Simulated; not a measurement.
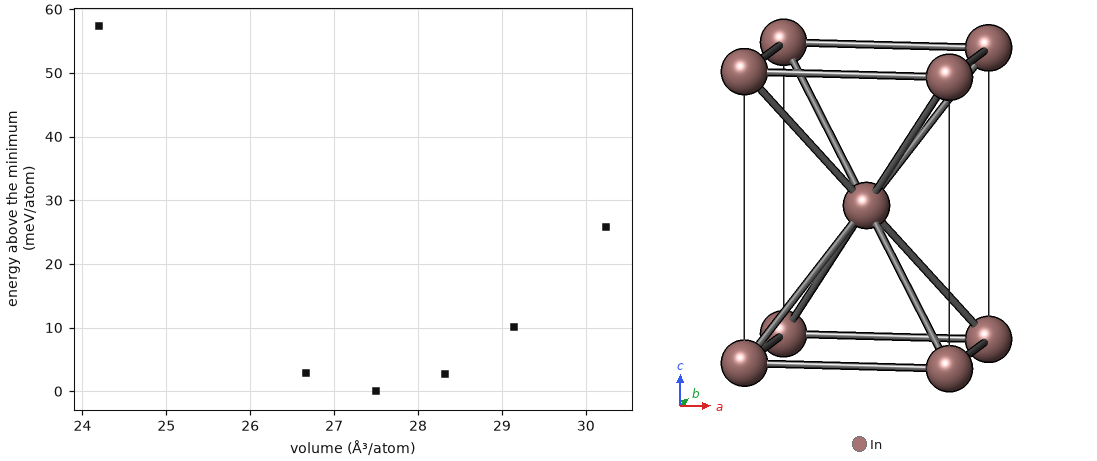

The figure shows the energy above the minimum against volume for In, space group I4/mmm (No. 139). The conventional cell is drawn beside the plot.

Structure:
```xyz
1
Lattice="-1.6951 1.6951 2.3923 1.6951 -1.6951 2.3923 1.6951 1.6951 -2.3923" Properties=species:S:1:pos:R:3 pbc="T T T"
In    0.0000    0.0000    0.0000
```

Calculation: third-order Birch-Murnaghan fit to density functional energies at scaled volumes of the given relaxed cell, shape and atoms relaxed at each volume (as far as symmetry leaves them free); energies count from the fitted minimum; plane waves with PAW datasets, Γ-centred k mesh. Level: PBE, no spin polarisation.

```tsv
setting	value
wave cutoff	420 eV
k mesh	18×18×18
occupations	Gaussian
smearing width	0.1 eV
```

The points at volume 25.021 Å³/atom and 25.845 Å³/atom are left out of the plot. What values does the calculation give there?

| volume (Å³/atom) | energy above the minimum (meV/atom) |
| --- | --- |
| 25.021 | 30.1 |
| 25.845 | 12.4 |

Wall-clock times, where recorded: PBE fixed-volume relaxation (6 runs), 18 to 21 s each; PBE cell relaxation, 91 s. They ran on one thread of Arm Neoverse V1. The times give a sense of scale, and aren't a controlled comparison. The hosts were shared, and the program was a development build.
